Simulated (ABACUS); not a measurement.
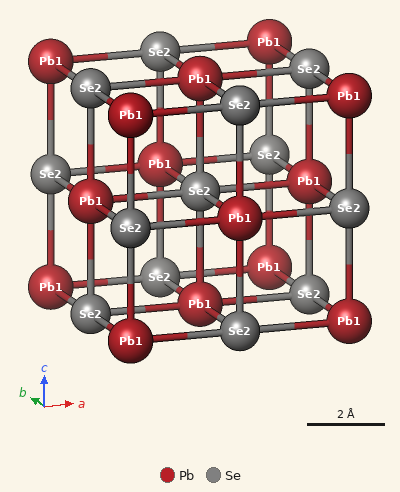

The starting structure (ball-and-stick view of the cell 4 times as large as that of the calculation, set on its symmetry axes, seen slightly off an axis; atoms are numbered from 1 in the order of the input).

# PbSe: geometry relaxation (part 1 of 2)

PbSe (Fm-3m, 2 atoms in the cell), computed with Kohn-Sham DFT of a periodic cell, PBEsol, SPMS ONCV 1.0 PBE, no spin polarisation (ABACUS 3.10.1).

The structure derives from an entry of the Crystallography Open Database.

## What the program printed
```
ABACUS v3.10.1

               Atomic-orbital Based Ab-initio Computation at UStc

 ------------------------------------------------------------------------------------

 READING GENERAL INFORMATION
                           global_out_dir = OUT.PbSe/
                           global_in_card = INPUT
                               pseudo_dir = ./
                              orbital_dir =
                                    DSIZE = 4
                                    GSIZE = 1

 READING UNITCELL INFORMATION
                                    ntype = 2
                  lattice constant (Bohr) = 1.88973
              lattice constant (Angstrom) = 1

 READING ATOM TYPE 1
                               atom label = Pb
                      L=0, number of zeta = 1
                      L=1, number of zeta = 1
                      L=2, number of zeta = 1
             number of atom for this type = 1

 READING ATOM TYPE 2
                               atom label = Se
                      L=0, number of zeta = 1
                      L=1, number of zeta = 1
                      L=2, number of zeta = 1
             number of atom for this type = 1

                        TOTAL ATOM NUMBER = 2
DIRECT COORDINATES
    atom                   x                   y                   z     mag                  vx                  vy                  vz
taud_Pb1            0.0000000000        0.0000000000        0.0000000000  0.0000        0.0000000000        0.0000000000        0.0000000000
taud_Se1            0.5000000000        0.5000000000        0.5000000000  0.0000        0.0000000000        0.0000000000        0.0000000000

                          Volume (Bohr^3) = 386.961
                             Volume (A^3) = 57.3417

 Lattice vectors: (Cartesian coordinate: in unit of a_0)
                   +0            +3.06065            +3.06065
             +3.06065                  +0            +3.06065
             +3.06065            +3.06065                  +0
 Reciprocal vectors: (Cartesian coordinate: in unit of 2 pi/a_0)
            -0.163364           +0.163364           +0.163364
            +0.163364           -0.163364           +0.163364
            +0.163364           +0.163364           -0.163364
 The esolver type has been set to : ksdft_pw

                PAO radial cut off (Bohr) = 10

 Read in pseudopotential file is 82_Pb_14_3.0_3.1_pbe_n_v1.0.upf
                     pseudopotential type = NC
          exchange-correlation functional = PBE
                 nonlocal core correction = 1
                        valence electrons = 14
                                     lmax = 2
                           number of zeta = 3
                     number of projectors = 6
                           L of projector = 0
                           L of projector = 0
                           L of projector = 1
                           L of projector = 1
                           L of projector = 2
                           L of projector = 2
 XC functional updated to : pbesol
          exchange-correlation functional = PBESOL
                PAO radial cut off (Bohr) = 10

 Read in pseudopotential file is 34_Se_16_1.9_2.1_pbe_n_v1.0.upf
                     pseudopotential type = NC
          exchange-correlation functional = PBE
                 nonlocal core correction = 1
                        valence electrons = 16
                                     lmax = 2
                           number of zeta = 3
                     number of projectors = 6
                           L of projector = 0
                           L of projector = 0
                           L of projector = 1
                           L of projector = 1
                           L of projector = 2
                           L of projector = 2
 XC functional updated to : pbesol
          exchange-correlation functional = PBESOL
     initial pseudo atomic orbital number = 18

 SETUP THE ELECTRONS NUMBER
            electron number of element Pb = 14
      total electron number of element Pb = 14
            electron number of element Se = 16
      total electron number of element Se = 16
            AUTOSET number of electrons:  = 30
                           occupied bands = 15
                                   NBANDS = 19
                                   NLOCAL = 18

%%%%%%%%%%%%%%%%%%%%%%%%%%%%%%%%%%%%%%%%%%%%%%%%%%%%%%%%%%%%%%%%%%%%%%%%%%%%%%%%%%%%%%%%%%%%%%%%%%%%%%%%%%
 Warning: the number of valence electrons in pseudopotential > 4 for Pb: [Xe] 4f14 5d10 6s2 6p2
 Warning: the number of valence electrons in pseudopotential > 6 for Se: [Ar] 3d10 4s2 4p4
 Pseudopotentials with additional electrons can yield (more) accurate outcomes, but may be less efficient.
 If you're confident that your chosen pseudopotential is appropriate, you can safely ignore this warning.
%%%%%%%%%%%%%%%%%%%%%%%%%%%%%%%%%%%%%%%%%%%%%%%%%%%%%%%%%%%%%%%%%%%%%%%%%%%%%%%%%%%%%%%%%%%%%%%%%%%%%%%%%%

 SETUP THE PLANE WAVE BASIS
 energy cutoff for charge/potential (unit:Ry) = 348
            fft grid for charge/potential = [ 50, 50, 50 ]
                        fft grid division = [ 1, 1, 1 ]
        big fft grid for charge/potential = [ 50, 50, 50 ]
                                     nbxx = 125000
                                     nrxx = 125000

 SETUP PLANE WAVES FOR CHARGE/POTENTIAL
                    number of plane waves = 42615
                         number of sticks = 1615

 PARALLEL PW FOR CHARGE/POTENTIAL
     PROC   COLUMNS(POT)             PW
        1           1615          42615
 --------------- sum -------------------
        1           1615          42615
                            number of |g| = 396
                                  max |g| = 31.4649
                                  min |g| = 0

----------- Double Check Mixing Parameters Begin ------------
mixing_type: broyden
mixing_beta: 0.7
mixing_gg0: 1
mixing_gg0_min: 0.1
mixing_ndim: 8
----------- Double Check Mixing Parameters End ------------

 LATTICE VECTORS: (CARTESIAN COORDINATE: IN UNIT OF A0)
                   +0            +3.06065            +3.06065
             +3.06065                  +0            +3.06065
             +3.06065            +3.06065                  +0
                       right hand lattice = 1
                                   NORM_A = 4.32841
                                   NORM_B = 4.32841
                                   NORM_C = 4.32841
                           ALPHA (DEGREE) = 60
                           BETA  (DEGREE) = 60
                           GAMMA (DEGREE) = 60

 The lattice vectors have been changed (STRU_SIMPLE.cif)

(for optimal symmetric configuration:)
                             BRAVAIS TYPE = 3
                     BRAVAIS LATTICE NAME = 03. Cubic F (face-centered)
                                    ibrav = 3
                                    IBRAV = 3
                                  BRAVAIS = FACE CENTERED CUBIC
                       LATTICE CONSTANT A = 6.1213
Original cell was already a primitive cell.
                        ROTATION MATRICES = 48
              PURE POINT GROUP OPERATIONS = 48
                   SPACE GROUP OPERATIONS = 48
                              POINT GROUP = O_h
               POINT GROUP IN SPACE GROUP = O_h

 SETUP K-POINTS
                                    nspin = 1
                   Input type of k points = Monkhorst-Pack(Gamma)
                                   nkstot = 216
                       right hand lattice = 1
(for reciprocal lattice: )
                             BRAVAIS TYPE = 2
                     BRAVAIS LATTICE NAME = 02. Cubic I (body-centered)
                                    ibrav = 2
                       right hand lattice = 1
(for k-lattice: )
                             BRAVAIS TYPE = 2
                     BRAVAIS LATTICE NAME = 02. Cubic I (body-centered)
                                    ibrav = 2
                       right hand lattice = 1
                        ROTATION MATRICES = 48
                               nkstot_ibz = 16
K-POINTS REDUCTION ACCORDING TO SYMMETRY
     IBZ    DIRECT_X    DIRECT_Y    DIRECT_Z  WEIGHT  ibz2bz
       1  0.00000000  0.00000000  0.00000000  0.0046       0
       2  0.16666667  0.16666667  0.16666667  0.0370       1
       3  0.33333333  0.33333333  0.33333333  0.0370       2
       4  0.50000000  0.50000000  0.50000000  0.0185       3
       5  0.16666667  0.16666667  0.00000000  0.0278       7
       6  0.33333333  0.33333333  0.16666667  0.1111       8
       7  0.50000000  0.50000000  0.33333333  0.1111       9
       8  0.50000000  0.33333333  0.33333333  0.1111      10
       9  0.33333333  0.16666667  0.16666667  0.0556      11
      10  0.33333333  0.33333333  0.00000000  0.0278      14
      11  0.50000000  0.50000000  0.16666667  0.1111      15
      12 -0.33333333  0.33333333  0.33333333  0.0556      16
      13  0.50000000  0.50000000  0.00000000  0.0139      21
      14  0.50000000  0.33333333  0.16666667  0.1111      51
      15  0.50000000  0.33333333 -0.33333333  0.1111      52
      16  0.50000000  0.33333333 -0.16666667  0.0556      58

                               nkstot now = 16
[... K-POINTS DIRECT COORDINATES: 16 rows ...]

           k-point number in this process = 4
       minimum distributed K point number = 4
[... stars of the k points ...]

[... K-POINTS CARTESIAN COORDINATES: 4 rows ...]

[... K-POINTS DIRECT COORDINATES: 4 rows ...]

 SETUP PLANE WAVES FOR WAVE FUNCTIONS
     energy cutoff for wavefunc (unit:Ry) = 87
              fft grid for wave functions = [ 50, 50, 50 ]
                    number of plane waves = 6183
                         number of sticks = 439

 PARALLEL PW FOR WAVE FUNCTIONS
     PROC   COLUMNS(POT)             PW
        1            439           6183
 --------------- sum -------------------
        1            439           6183

 SETUP NONLOCAL PSEUDOPOTENTIALS IN PLANE WAVE BASIS
 Pb non-local projectors:
 projector 1 L=0
 projector 2 L=0
 projector 3 L=1
 projector 4 L=1
 projector 5 L=2
 projector 6 L=2
 Se non-local projectors:
 projector 1 L=0
 projector 2 L=0
 projector 3 L=1
 projector 4 L=1
 projector 5 L=2
 projector 6 L=2
      TOTAL NUMBER OF NONLOCAL PROJECTORS = 36

 Init Non-Local PseudoPotential table :
 Init Non-Local-Pseudopotential done.

                                     npwx = 5342

 Make real space PAO into reciprocal space.
       max mesh points in Pseudopotential = 1001
     dq(describe PAO in reciprocal space) = 0.01
                                    max q = 1873

 number of pseudo atomic orbitals for Pb is 3
WARNING: norm of atomic wavefunction # 3 of atomic type Pb is 0.999464, renormalized

 number of pseudo atomic orbitals for Se is 3
WARNING: norm of atomic wavefunction # 3 of atomic type Se is 0.999991, renormalized

 -------------------------------------------
 STEP OF RELAXATION : 1
 -------------------------------------------
                                 init_chg = atomic

 PW ALGORITHM --------------- ION=   1  ELEC=   1--------------------------------

 Notice: Threshold on eigenvalues was too large.
 hsover_error=0.3 > DRHO=0.0707402
 Origin diag ethr = 0.01
 New diag ethr = 0.000235801

 Density error is 0.0698178142624
                          Error Threshold = 0.000235800505225
----------------------------------------------------------
     Energy           Rydberg                 eV
----------------------------------------------------------
 E_KohnSham     -354.7840661547      -4827.0848593125
 E_Harris       -353.1377883694      -4804.6861009420
 E_Fermi        0.7531842492         10.2475974335
----------------------------------------------------------

 PW ALGORITHM --------------- ION=   1  ELEC=   2--------------------------------

 Density error is 0.0109054053097
                          Error Threshold = 0.000232726047541
----------------------------------------------------------
     Energy           Rydberg                 eV
----------------------------------------------------------
 E_KohnSham     -354.8019683634      -4827.3284313584
 E_Harris       -355.9530962026      -4842.9903290972
 E_Fermi        0.7687303137         10.4591124918
----------------------------------------------------------

 PW ALGORITHM --------------- ION=   1  ELEC=   3--------------------------------

 Density error is 0.000389614072034
                          Error Threshold = 3.63513510325e-05
----------------------------------------------------------
     Energy           Rydberg                 eV
----------------------------------------------------------
 E_KohnSham     -354.8045109135      -4827.3630245273
 E_Harris       -354.7477305929      -4826.5904886330
 E_Fermi        0.7630600074         10.3819640170
----------------------------------------------------------

 PW ALGORITHM --------------- ION=   1  ELEC=   4--------------------------------

 Density error is 9.28276680641e-06
                          Error Threshold = 1.29871357345e-06
----------------------------------------------------------
     Energy           Rydberg                 eV
----------------------------------------------------------
 E_KohnSham     -354.8045666542      -4827.3637829182
 E_Harris       -354.7861630386      -4827.1133888823
 E_Fermi        0.7641163121         10.3963357795
----------------------------------------------------------

 PW ALGORITHM --------------- ION=   1  ELEC=   5--------------------------------

 Density error is 8.02042904298e-07
                          Error Threshold = 3.09425560214e-08
----------------------------------------------------------
     Energy           Rydberg                 eV
----------------------------------------------------------
 E_KohnSham     -354.8045691366      -4827.3638166930
 E_Harris       -354.8079149074      -4827.4093382400
 E_Fermi        0.7642678179         10.3983971209
----------------------------------------------------------

 PW ALGORITHM --------------- ION=   1  ELEC=   6--------------------------------

 Density error is 2.26849864187e-08
                          Error Threshold = 2.67347634766e-09
----------------------------------------------------------
     Energy           Rydberg                 eV
----------------------------------------------------------
 E_KohnSham     -354.8045692487      -4827.3638182173
 E_Harris       -354.8033518496      -4827.3472546529
 E_Fermi        0.7643039581         10.3988888347
----------------------------------------------------------

 PW ALGORITHM --------------- ION=   1  ELEC=   7--------------------------------

 Density error is 6.22945884527e-09
                          Error Threshold = 7.56166213958e-11
----------------------------------------------------------
     Energy           Rydberg                 eV
```

Command: `OMP_NUM_THREADS=1 mpirun -np 4 abacus > log`.
